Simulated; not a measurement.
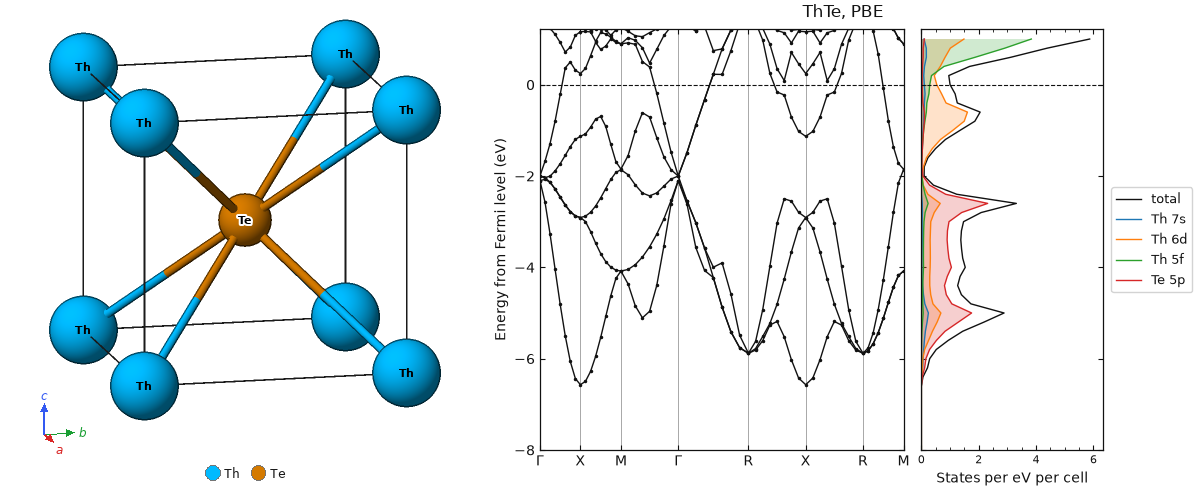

Band structure and density of states of ThTe, space group Pm-3m (No. 221), 2 atoms in the cell, beside the structure. Computed with an electronic-structure code: DFT, PBE, PAW with the program's default frozen-core files, scalar-relativistic, no spin polarisation, 9×9×9 k mesh, 420 eV cutoff, Fermi-Dirac smearing of 0.05 eV. Energies are counted from the Fermi level. The path runs straight from each named point to the next. The partial curves are projected on Löwdin-orthogonalised atomic shells.

A metal: 2 bands cross the Fermi level along this path. Bands cross the Fermi level on Γ–X, M–Γ, Γ–R, R–X, X–R and R–M, and not on X–M. The density of states at the Fermi level is about 1 per eV and cell (mean within 0.25 eV), or 0.52 per atom. By projected weight, the states within 0.3 eV of the Fermi level are Th 6d (55 %) and Th 5f (30 %).

Spin-orbit coupling is left out, which matters for Th.

The run behind this (2 atoms in its input) took 13 s of wall time on one thread (processor not recorded). The program was a development build.
